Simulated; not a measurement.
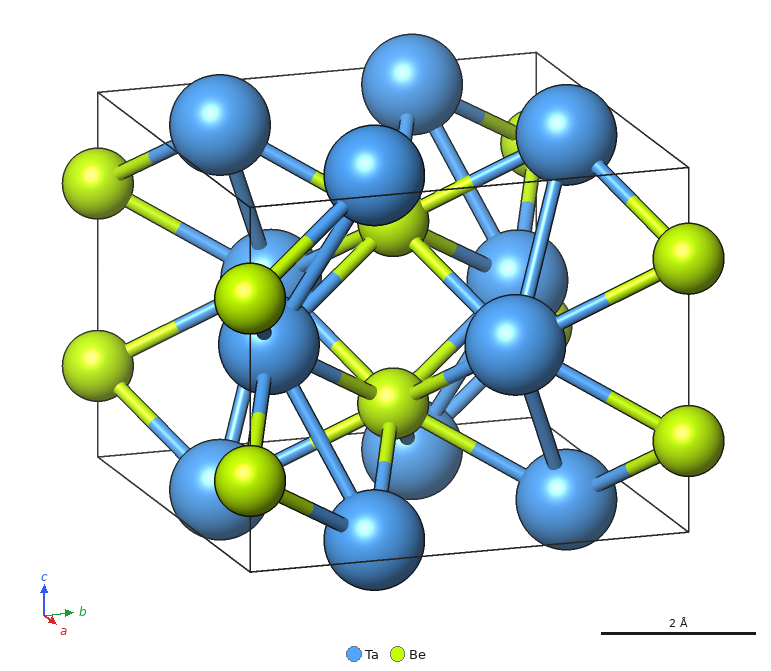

Shown here is a ball-and-stick view of the crystal, taken slightly off an axis. The edges of the conventional unit cell are marked.

Ta$_{2}$Be, space group I4/mcm (No. 140), a = 6.032 Å, b = 6.032 Å, c = 4.912 Å, α = 90.00°, β = 90.00°, γ = 90.00°. Starting structure: a structure listed in the Materials Project. Earlier steps of the study may have refined or changed the cell and positions. It was run through an electronic-structure code as a DFT input.

This one geometry was computed with an electronic-structure code (DFT, plane waves, PAW) at four levels of theory: PBEsol, PBE, PBE with spin-orbit coupling and r2SCAN.

**Which level gives the highest pressure at this volume, and what does that say about its equilibrium volume?**

Highest: PBE (0.0 GPa) and PBE with spin-orbit coupling (-0.2 GPa), which points to the largest equilibrium volume. Lowest, with the smallest volume: PBEsol (-5.5 GPa). Levels within 0.5 GPa of each other can't be told apart.

**How does the band gap change with the level of theory?**

All levels give a metal.

**Collect the results in a table.**

| level | cutoff (eV) | k-mesh of the run's cell | gap (eV) | pressure (GPa) |
| --- | --- | --- | --- | --- |
| PBEsol | 420 | 10×10×10 | metal | -5.5 |
| PBE | 420 | 10×10×10 | metal | 0.0 |
| PBE with spin-orbit coupling | 420 | 10×10×10 | metal | -0.2 |
| r2SCAN | 500 | 10×10×10 | metal | -2.0 |

Gaps are taken on the k-mesh, the band path or extra points of each run.

Wall-clock times with 6 atoms in the input: PBE single point, 75 s; PBEsol single point, 86 s; r2SCAN single point, 98 s; PBE single point with spin-orbit coupling, 1.7 min. They ran on one thread (processor not recorded). Each time covers all that its run computed. The program was a development build.
